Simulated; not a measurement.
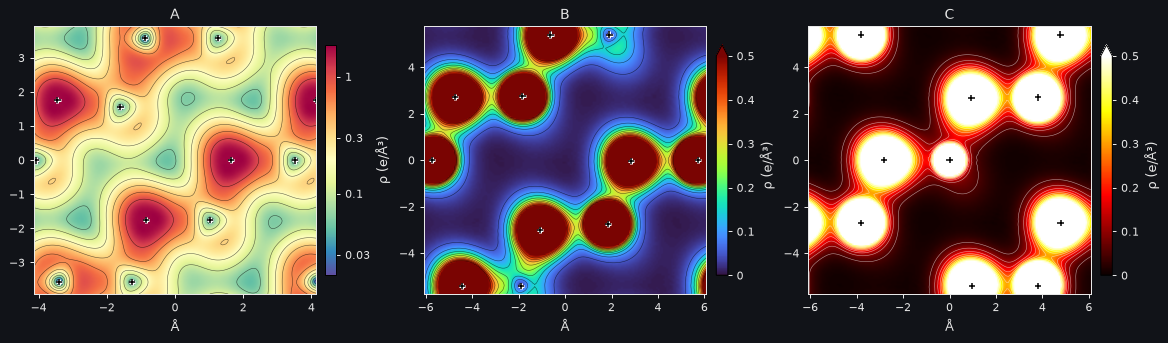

The valence pseudo-density of 3 systems, each on a plane through atoms (crosses mark nuclei in the plane).

Computed with DFT PBE, scalar-relativistic, plane waves, PAW.

System 1: Si16PC15 (cell charge +1, with a compensating background) (cell with a defect), the (11̄0) plane of the calculation cell. 

```
CELL_PARAMETERS angstrom
-4.37973 -4.37973 4.37973
4.37973 -4.37973 -4.37973
4.37973 4.37973 4.37973
ATOMIC_POSITIONS crystal
Si 0.25000 0.78317 0.25000
Si 0.00460 0.75293 0.50293
Si 0.53317 0.50000 0.25000
Si 0.25000 0.50000 0.53317
Si 0.99707 0.50000 0.75167
Si 0.74833 0.74540 0.74833
Si 0.50293 0.75293 0.00460
Si 0.99707 0.00167 0.25000
Si 0.75167 0.24707 0.25000
Si 0.50293 0.25460 0.50293
Si 0.25000 0.24707 0.75167
Si 0.96683 0.21683 0.96683
Si 0.75167 0.50000 0.99707
Si 0.74833 0.99833 0.49540
Si 0.49540 0.99833 0.74833
Si 0.25000 0.00167 0.99707
P 0.25000 0.50000 0.25000
C 0.99631 0.50000 0.50342
C 0.50342 0.24631 0.25000
C 0.25000 0.24631 0.50342
C 0.99658 0.24658 0.74289
C 0.75000 0.50000 0.75000
C 0.50342 0.50000 0.99631
C 0.99631 0.75342 0.25000
C 0.75000 0.00000 0.25000
C 0.50369 0.00711 0.50369
C 0.25000 0.00000 0.75000
C 0.99658 0.99289 0.99658
C 0.74289 0.24658 0.99658
C 0.75711 0.75369 0.50369
C 0.50369 0.75369 0.75711
C 0.25000 0.75342 0.99631
```

System 2: BeCd15Te16 (cell with a defect), the (011̄) plane of the calculation cell. 

```
Be Cd Te
1.0
     6.62004    6.62004   -6.62004
    -6.62004   -6.62004   -6.62004
    -6.62004    6.62004    6.62004
Be Cd Te
1 15 16
Cartesian
  -3.3100 -3.3100 -6.6200
  -0.0647 -0.0647 -6.6225
  3.3100 3.3100 -6.6200
  -3.3100 3.3100 -6.6200
  -6.5554 -3.3076 -3.3747
  -3.3125 -0.0647 -3.3747
  0.0647 3.3076 -3.2453
  -3.3076 -0.0647 -9.8654
  -6.5554 -6.5554 -6.6225
  -6.6847 3.3125 -3.2453
  -3.3076 6.6847 -3.3747
  -6.6847 0.0647 0.0024
  -3.3100 3.3100 0.0000
  -6.5554 -0.0647 -6.6176
  -6.6847 3.3076 3.2453
  -9.9325 0.0647 -3.2453
  -1.8431 -1.8431 -5.1531
  1.6260 1.6260 -4.9803
  -1.6260 -1.6260 -11.6003
  -1.6261 4.9497 -4.9361
  -4.9940 -1.6261 -1.6399
  -1.6702 1.6260 -1.6840
  -4.7770 -1.8431 -8.0870
  -1.6260 1.6702 -8.3040
  -4.7770 -4.7770 -5.1531
  -4.9499 4.9940 -1.6839
  -1.6261 8.2461 -1.6397
  1.6703 8.2461 -4.9361
  -8.2903 -1.6260 -4.9360
  -4.9940 1.6702 -4.9360
  -4.9940 4.9499 4.9361
  -8.4631 1.8431 -1.4669
```

System 3: MgCd15Te16 (cell with a defect), the (11̄0) plane of the calculation cell. 

```
Mg Cd Te
1.0
     6.62004    6.62004   -6.62004
    -6.62004   -6.62004   -6.62004
    -6.62004    6.62004    6.62004
Mg Cd Te
1 15 16
Direct
  0.25000 0.75000 0.00000
  0.49932 0.50033 0.00000
  0.75000 0.25000 0.00000
  0.75000 0.75000 0.50000
  0.00033 0.75000 0.24932
  0.25000 0.50033 0.24932
  0.49967 0.24900 0.24967
  0.74900 0.99967 0.24967
  0.00033 0.99932 0.00000
  0.49932 0.75000 0.75033
  0.75100 0.50068 0.75068
  0.00068 0.50068 0.50100
  0.25000 0.25000 0.50000
  0.49967 0.99967 0.49900
  0.00068 0.25100 0.75068
  0.25000 0.99932 0.75033
  0.25000 0.50339 0.00000
  0.49986 0.25035 0.00000
  0.75035 0.99986 0.00000
  0.74965 0.49951 0.49965
  0.00014 0.50014 0.25049
  0.25000 0.25035 0.24986
  0.49661 0.99661 0.24661
  0.75035 0.75000 0.24986
  0.00339 0.75000 0.00000
  0.50049 0.50014 0.75014
  0.74965 0.24965 0.74951
  0.99951 0.24965 0.49965
  0.25000 0.99986 0.50035
  0.49986 0.75000 0.50035
  0.00014 0.00049 0.75014
  0.25000 0.75000 0.75339
```

Question: Match each panel to its system.

Answer: Panel A is system 1, Si16PC15: the plane holds Si, P and C. Si–C (1.86 Å): ρ is about 0.91 e/Å³ halfway. Panel B is system 2, BeCd15Te16: the plane holds Be, Cd and Te. Be–Te (2.54 Å): the density is about 0.43 e/Å³ at the midpoint. Panel C is system 3, MgCd15Te16: the plane holds Mg, Cd and Te. Mg–Te (2.83 Å): ρ is about 0.3 e/Å³ halfway.

Timing: 3 timed runs behind this (PBE relaxation; inputs of 32 atoms) took 5.4 to 86 s of wall time each, on 8 threads of Arm Neoverse V1 or Arm Neoverse V2. Launch command: `dft run input.yaml --threads 8 --pin off --max-ram 16384MiB --backend cpu --events-out ev --progress --plain --runs-dir out`. The hosts were shared, so the times are rough. The program was a development build.
